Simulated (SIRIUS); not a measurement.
## KI: 7 runs along one coordinate

System: KI (Fm-3m, 2 atoms in the cell).
Method: Kohn-Sham DFT of a periodic cell, PBE, dojo-sr-pbe-0.4.1-standard, no spin polarisation (SIRIUS 7.10.0).

The 7 runs differ only in the geometry, by an even scaling of the cell at fixed fractional positions. The structure derives from an entry of the Crystallography Open Database.

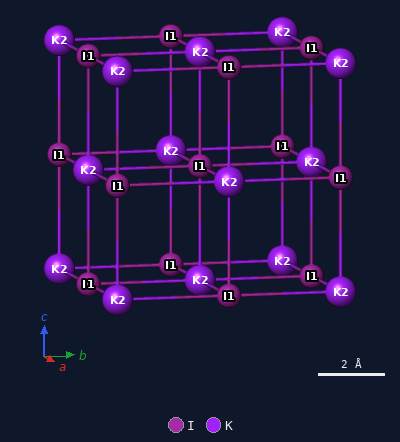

Figure 1. The structure of run 4 (ball-and-stick view of the cell 4 times as large as that of the calculation, set on its symmetry axes, seen slightly off an axis; atoms are numbered from 1 in the order of the input).

## Input of run 4
```
{
  "control": {
    "processing_unit": "cpu",
    "verbosity": 2,
    "num_bands_to_print": 15,
    "print_forces": true,
    "print_stress": true
  },
  "parameters": {
    "electronic_structure_method": "pseudopotential",
    "xc_functionals": ["XC_GGA_X_PBE", "XC_GGA_C_PBE"],
    "gk_cutoff": 8.7,
    "pw_cutoff": 17.4,
    "ngridk": [7, 7, 7],
    "shiftk": [0, 0, 0],
    "smearing": "fermi_dirac",
    "smearing_width": 0.0018374661,
    "num_bands": 15,
    "num_mag_dims": 0,
    "num_dft_iter": 100,
    "energy_tol": 1e-08,
    "density_tol": 1e-06
  },
  "iterative_solver": {
    "type": "davidson",
    "min_tolerance": 1e-10
  },
  "mixer": {
    "type": "anderson",
    "beta": 0.7,
    "max_history": 8
  },
  "settings": {
    "tol_ne": 1e-10
  },
  "unit_cell": {
    "lattice_vectors": [
      [0.0, 0.707106781187, 0.707106781187],
      [0.707106781187, 0.0, 0.707106781187],
      [0.707106781187, 0.707106781187, 0.0]
    ],
    "lattice_vectors_scale": 9.4412575124,
    "atom_coordinate_units": "lattice",
    "atom_types": ["I", "K"],
    "atom_files": {
      "I": "I.json",
      "K": "K.json"
    },
    "atoms": {
      "I": [
        [0.5, 0.5, 0.5]
      ],
      "K": [
        [0.0, 0.0, 0.0]
      ]
    }
  }
}
```

Command:
```bash
upf_to_json I.upf
upf_to_json K.upf
OMP_NUM_THREADS=1 sirius.scf --input=sirius.json --output=out.json --task=0
```

Lattice vectors (Å) and fractional positions of run 4:
```
   0.000000    3.532775    3.532775
   3.532775    0.000000    3.532775
   3.532775    3.532775    0.000000
I   0.500000  0.500000  0.500000
K   0.000000  0.000000  0.000000
```

Run 5 has the same physical settings and fractional positions; its lattice vectors (Å) are:
```
   0.000000    3.556172    3.556172
   3.556172    0.000000    3.556172
   3.556172    3.556172    0.000000
```

## Results, with one run withheld

```tsv
run	volume per atom (Å³)	free energy per atom, from the lowest run given (meV)	pressure (GPa)	gap on the mesh (eV)
1	41.445	20.71	1.53	4.11
2	42.327	13.27	1.18	4.06
3	43.209	7.67	0.86	4.01
4	44.091	3.71	0.58	3.96
5	44.973	?	?	?
6	45.854	0.02	0.10	3.87
7	46.736	0.00	−0.10	3.83
```

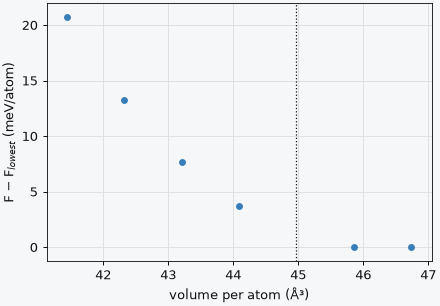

Figure 2. Free energy per atom of the runs given; the dotted line marks run 5.

Estimate the energy of run 5 from the others.

A cubic polynomial in V^(−2/3) (the Birch–Murnaghan form), fitted to the 6 runs given, misses them by under 0.01 meV per atom. With x = V^(−2/3) − 0.08038 Å⁻², it reads F = 4.512 + 3300.4 x + 5.9612e+05 x² + 3.2616e+06 x³ (meV per atom). At run 5 it gives 1.21 meV per atom, and the run itself gives 1.21. The slope of the fit gives a pressure −dF/dV of 0.33 GPa there, and the run prints 0.33 GPa. The fit has its minimum at 46.309 Å³ per atom, where V d²F/dV² gives 10.5 GPa: the bulk modulus at this level, since symmetry fixes the shape and the positions. The gap on the mesh goes, without turning, from 4.11 eV in run 1 to 3.83 eV in run 7; run 5 has 3.92 eV. These are gaps of this functional on this mesh, which can miss the band edges; they aren't the measured gap.

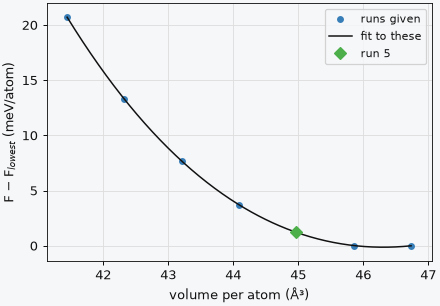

Figure 3. The fit and the withheld run.

## Some lines of the output (run 5)
```
[...]
[find] Total energy                   :     -43.10279263 (Ha),     -86.20558526 (Ry)
[find] Free energy (E-TS)             :     -43.10279263 (Ha),     -86.20558526 (Ry)
[find] band gap (eV)                  :       3.91706484
[find] Efermi                         :       0.12152400
[find] band gap (eV)                  :       3.91707251
[find] Efermi                         :       0.12152476
[find] band gap (eV)                  :       3.91707306
[find] Efermi                         :       0.12152499
[find] band gap (eV)                  :       3.91707745
[find] Efermi                         :       0.12152615
[find] band gap (eV)                  :       3.91707754
[find] Efermi                         :       0.12152616
[find] band gap (eV)                  :       3.91707567
[find] Efermi                         :       0.12152588
```

Cost: 7 timed runs behind this (PBE single point; inputs of 2 atoms) took 72 to 87 s of wall time each (median 80 s), on one thread of Arm Neoverse V1. The hosts were shared, so the times are rough.
